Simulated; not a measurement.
Structure data:

```
CELL_PARAMETERS angstrom
3.44725 0.00000 0.00000
0.00000 3.44725 0.00000
0.00000 0.00000 3.44725
ATOMIC_POSITIONS crystal
Al 0.00000 0.00000 0.00000
Ni 0.00000 0.50000 0.50000
Ni 0.50000 0.00000 0.50000
Ni 0.50000 0.50000 0.00000
```

**What crystal do these data define?**

The formula is AlNi$_{3}$. Space group: Pm-3m (No. 221). Lattice: primitive cubic. The prototype is Cu₃Au (L1₂) type. The cell has 4 atoms, namely 1 Al, 3 Ni. The coordination shell of Al holds twelve Ni in a cuboctahedral arrangement at 2.44 Å. Each Ni has eight Ni and four Al in a cuboctahedral arrangement (2.44 Å to Ni, 2.44 Å to Al). The bonds build a three-dimensional framework.

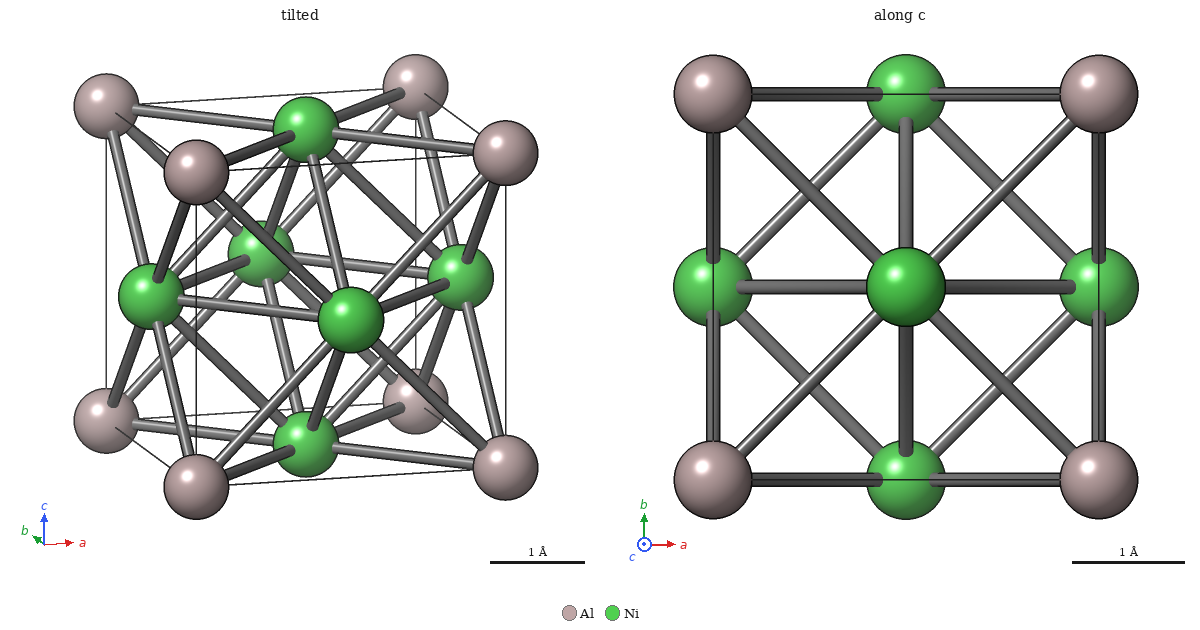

A ball-and-stick rendering, viewed slightly off an axis and along the c axis. One conventional unit cell is framed, with atoms on its boundary repeated. Colours: aluminium light grey, nickel green.

The cell started as a structure listed in the Materials Project. The cell was then strained or its atoms displaced on purpose. An electronic-structure calculation with the program was run on it.

At this level of theory the run's own cell isn't at rest (compressed, at 15 GPa), so its distances can differ from those at equilibrium, the more so the softer the solid.

Cost: a run of the PBEsol single point behind this (4 atoms in its input) needed 16 s on one thread of AMD EPYC 7R43 (Zen 3), with a peak memory of 0.54 GiB. Command: `dft run input.yaml --threads 1 --pin off --max-ram 2560MiB --backend cpu --events-out ev --progress --plain --runs-dir out`. The host was shared, and the program was a development build.
